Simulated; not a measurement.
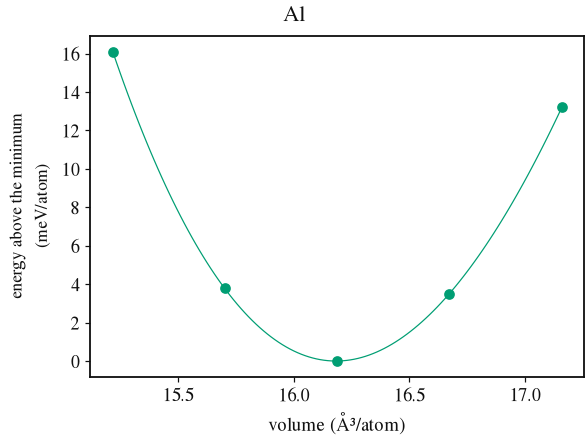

The picture above shows the energy above the minimum against volume for Al, space group Fm-3m (No. 225).

The given structure:
```
Al
1.0
     0.00000    2.00779    2.00779
     2.00779    0.00000    2.00779
     2.00779    2.00779    0.00000
Al
1
Direct
  0.00000 0.00000 0.00000
```

How it was computed, with an electronic-structure code: third-order Birch-Murnaghan fit to density functional energies at scaled volumes of the given relaxed cell, shape and atoms relaxed at each volume (as far as symmetry leaves them free); energies count from the fitted minimum; plane waves with PAW datasets, Γ-centred k mesh. Level: PBEsol, no spin polarisation.

wave cutoff 420 eV; k mesh 18×18×18; occupations Gaussian; smearing width 0.1 eV.

From this curve and the settings, what does the calculation give for the pressure at the same points?

The pressure falls from 5.71 GPa at volume 15.217 Å³/atom to −4.18 GPa at 17.159 Å³/atom, and changes sign near 16.18 Å³/atom.

```json
{"volume (Å³/atom)": "15.217", "pressure (GPa)": "5.71"}
{"volume (Å³/atom)": "15.702", "pressure (GPa)": "2.60"}
{"volume (Å³/atom)": "16.188", "pressure (GPa)": "-0.03"}
{"volume (Å³/atom)": "16.673", "pressure (GPa)": "-2.26"}
{"volume (Å³/atom)": "17.159", "pressure (GPa)": "-4.18"}
```

Wall time of the runs, where recorded: PBEsol single point (4 runs), 1.3 to 1.4 s each on one thread of Arm Neoverse V1; PBEsol cell relaxation, 4.4 s on one thread of Arm Neoverse V2. This isn't a like-for-like benchmark. The hosts were shared with other jobs. The program was a development build.
